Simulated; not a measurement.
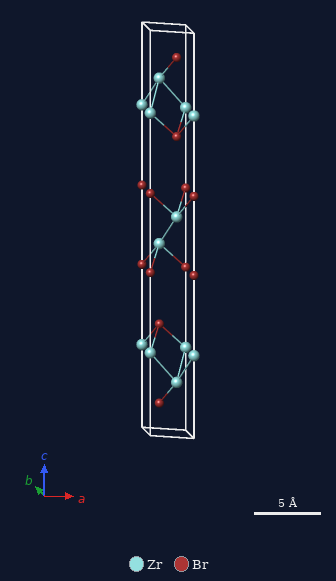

Lattice vibrations of crystalline ZrBr, space group R-3m (No. 166), at the zone centre. A ball-and-stick model of the conventional cell (3 times the calculation's cell), seen slightly off an axis. Lengths and directions refer to the drawn axes.

Theory: DFT PBE, scalar-relativistic, plane waves, PAW. Set-up: plane-wave cutoff 420 eV; k-point mesh 18 × 18 × 18; occupations fermi dirac; smearing width 0.15 eV; no spin polarisation.

The frequencies depend somewhat on the k-mesh and the smearing.

Give the spectrum at this point.

Answer. The calculation's cell holds 4 atoms, so there are 9 optical modes, in 6 levels. The optical modes span 2E_g + 2A₁g + E_u + A₂u. No level is unstable.

| level | symmetry | frequency (cm⁻¹) | activity |
| --- | --- | --- | --- |
| 1 | E_g | 67 | Raman-active |
| 2 | A₁g | 119 | Raman-active |
| 3 | E_u | 141 | infrared-active |
| 4 | E_g | 159 | Raman-active |
| 5 | A₂u | 209 | infrared-active |
| 6 | A₁g | 251 | Raman-active |

The crystal is a metal, so free carriers screen the infrared response.

The modes drawn as arrows (one member of each degenerate set):

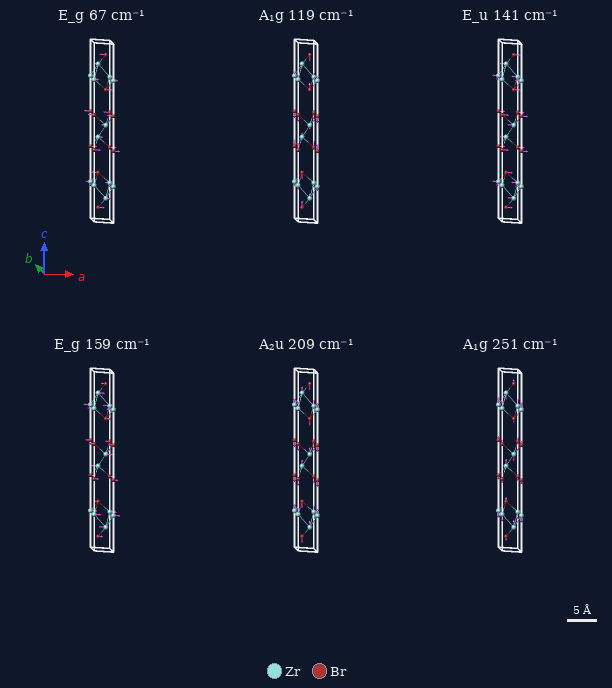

Cost: the run behind this took 17 min of wall time on one thread of Intel Xeon 6975P-C (Granite Rapids), with a peak memory of 2.3 GiB. Command: `dft run input.yaml --threads 1 --pin off --max-ram 2560MiB --backend cpu --events-out ev --progress --plain --runs-dir out`. The host was shared, and the program was a development build.
